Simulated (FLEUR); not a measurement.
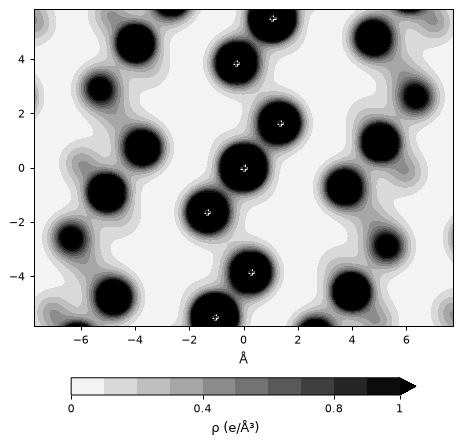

The total electron density on a plane through atoms (crosses mark nuclei in the plane).

Theory: FLEUR, Kohn-Sham DFT of a periodic cell, r2SCAN, all-electron.

Candidates:
A. Pt, a = 2.76 Å, b = 2.76 Å, c = 4.79 Å, α = 90.00°, β = 90.00°, γ = 120.00°. Space group P6₃/mmc; a cell that goes back to a database of computed crystals (as listed there, or changed since), not necessarily the ambient phase.
B. SnO2, a = 3.23 Å, b = 3.23 Å, c = 14.40 Å, α = 90.00°, β = 90.00°, γ = 120.00°. Space group R-3m; a cell that goes back to a database of computed crystals (as listed there, or changed since), not necessarily the ambient phase.

### Which candidate gave the map?

Candidate B: SnO2 on the (111) plane of the conventional cell, which holds Sn and O. Sn–O (2.13 Å): ρ is about 0.59 e/Å³ halfway.

Run times: of two timed runs behind this (r2SCAN band structure; inputs of 2 to 3 atoms), the shorter took 41 s of wall time and the longer 5.7 min, on one thread of Arm Neoverse V1 or Arm Neoverse V2. The hosts were shared with other jobs, which can slow a run.
